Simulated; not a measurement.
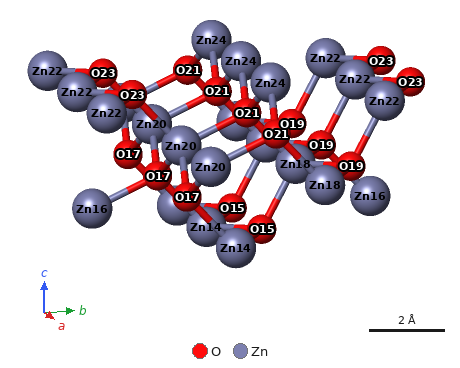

A slab of composition ZnO (cut from the P6_3mc phase), before the relaxation. The picture is a ball-and-stick view of the atoms within 5.8 Å of the atom that moves most (axes of the 2 × 1 repeat of the cell, outlined in the plane, without the vacuum (origin shifted)), seen slightly off an axis.

Case: (1 0 2) slab, atoms relaxed. The slab is the (1 0 2) face of ZnO.

Method: DFT PBEsol, scalar-relativistic, plane waves, PAW.

The input:
```yaml
crystal:
  lattice:
    - [3.2300235076, 0.0, 0.0]
    - [0.0, 7.6477481491, 0.0]
    - [0.0, 0.0, 25.6335935012]
  atoms:
    - { symbol: O, position: [0.5, 0.9123021638, 0.2925848067] }
    - { symbol: Zn, position: [0.0, 0.3560219118, 0.3106004859] }
    - { symbol: O, position: [0.5, 0.5014917636, 0.3173857259] }
    - { symbol: Zn, position: [0.0, 0.9452115117, 0.3354014051] }
    - { symbol: O, position: [0.0, 0.1798709633, 0.3669875643] }
    - { symbol: Zn, position: [0.5, 0.6235907113, 0.3850032436] }
    - { symbol: O, position: [0.0, 0.7690605631, 0.3917884836] }
    - { symbol: Zn, position: [0.5, 0.2127803111, 0.4098041628] }
    - { symbol: O, position: [0.5, 0.4474397627, 0.441390322] }
    - { symbol: Zn, position: [0.0, 0.8911595108, 0.4594060012] }
    - { symbol: O, position: [0.5, 0.0366293625, 0.4661912412] }
    - { symbol: Zn, position: [0.0, 0.4803491106, 0.4842069204] }
    - { symbol: O, position: [0.0, 0.7150085622, 0.5157930796] }
    - { symbol: Zn, position: [0.5, 0.1587283102, 0.5338087588] }
    - { symbol: O, position: [0.0, 0.304198162, 0.5405939988] }
    - { symbol: Zn, position: [0.5, 0.74791791, 0.558609678] }
    - { symbol: O, position: [0.5, 0.9825773616, 0.5901958372] }
    - { symbol: Zn, position: [0.0, 0.4262971097, 0.6082115164] }
    - { symbol: O, position: [0.5, 0.5717669615, 0.6149967564] }
    - { symbol: Zn, position: [0.0, 0.0154867095, 0.6330124357] }
    - { symbol: O, position: [0.0, 0.2501461611, 0.6645985949] }
    - { symbol: Zn, position: [0.5, 0.6938659091, 0.6826142741] }
    - { symbol: O, position: [0.0, 0.8393357609, 0.6893995141] }
    - { symbol: Zn, position: [0.5, 0.283055509, 0.7074151933] }
basis:
  ecutwfc: 420
kpoints:
  mp_grid: { grid: [8, 4, 1] }
hamiltonian:
  xc: pbesol
scf:
  occupations: { method: gaussian, width: 0.05 }
output:
  forces: true
  eigenvalues: true
  write_density: true
  write_potential: true
  elf: true
  volumetric_format: npy
relax:
  adjacent_minimum: "off"
  f_tol: 0.02
  max_steps: 60
efield:
  axis: 3
  dipole_correction: true
  ramp_width: 0.04
```

Run as
```bash
dft run input.yaml --threads 4 --pin off --max-ram 10240MiB --backend cpu --events-out ev --progress --plain --runs-dir out
```

Question: What does the optimiser find from here?

Answer: After 20 accepted moves (22 points after the start) the energy has fallen by 2.178 eV per cell of the calculation. The largest force component goes from 1.7 to 0.013 eV/Å. The line search rejected the trial step at point 17 of the run, counted from 0. 1 step only repeated the SCF at the same geometry. The atom that moves furthest relative to the layer's centre is Zn24 (1.13 Å at 32° to the normal (−c side)). By element the largest moves are Zn 1.13 Å, O 0.82 Å. The cell doesn't change. Near-neighbour distances that change, for instance: O19–Zn24 3.238 → 1.965 Å, Zn18–O21 1.976 → 3.149 Å, Zn16–O19 1.976 → 2.841 Å, Zn14–O17 1.976 → 2.137 Å. New near contacts form, among them: O19–Zn24 (3.24 → 1.96 Å). Near contacts open, among them: Zn16–O19 (1.98 → 2.84 Å), Zn18–O21 (1.98 → 3.15 Å). Bond angles that change, for instance: Zn14–O17–Zn16 108.7° → 92.1°, Zn22–O23–Zn22 110.2° → 125.8°, O23–Zn22–O23 110.2° → 125.8°. Cost: 22 min on 4 threads of Arm Neoverse V2 (shared host), peak memory 2.4 GiB.

After the run, drawn alike:

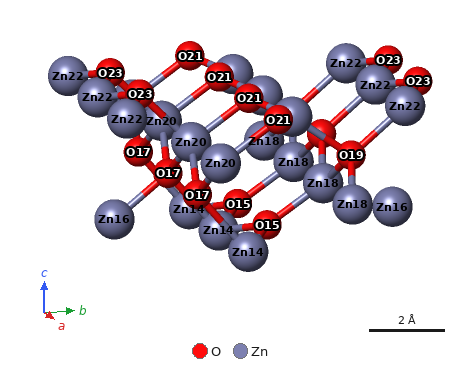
